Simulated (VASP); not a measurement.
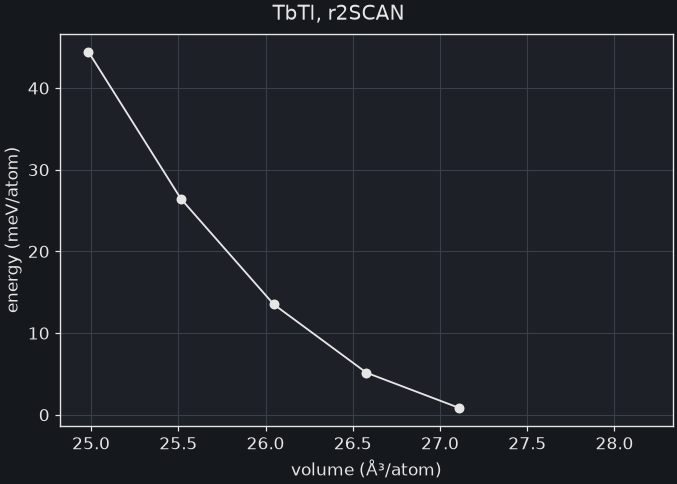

Plotted: energy against volume for TbTl, space group Pm-3m (No. 221).

Starting cell:
```
CELL_PARAMETERS angstrom
3.76000 0.00000 0.00000
0.00000 3.76000 0.00000
0.00000 0.00000 3.76000
ATOMIC_POSITIONS crystal
Tl 0.50000 0.50000 0.50000
Tb 0.00000 0.00000 0.00000
```

How it was computed, with VASP 6.6.1: plane-wave DFT, collinear spins; energies at scaled volumes of the given cell, shape and fractions fixed, counted from the fit's minimum, third-order Birch-Murnaghan fit. Level: r2SCAN, collinear spin, no spin-orbit coupling.

- k mesh: 7×7×7
- occupations: Fermi–Dirac
- smearing width: 0.05 eV
- potentials: VASP PAW PBE potentials, recommended
- wave cutoff: 520 eV

The points at volume 27.64 Å³/atom and 28.17 Å³/atom are left out of the plot. What values does the calculation give there?

```
volume (Å³/atom)  energy (meV/atom)
           27.64               0.14
           28.17               2.73
```

Limits of the calculation: may lie on a higher state; spin-orbit coupling left out, heavy elements.

Wall times with 2 atoms in the input: r2SCAN single point, 2.8 min; r2SCAN equation of state (7 runs), 2.5 to 21 min each. They ran on one MPI rank of Intel Xeon 6975P-C (Granite Rapids). Launch command: `mpirun -np 1 vasp_std > vasp.out`. Each time covers all that its run computed. The hosts were shared with other jobs, which can slow a run.
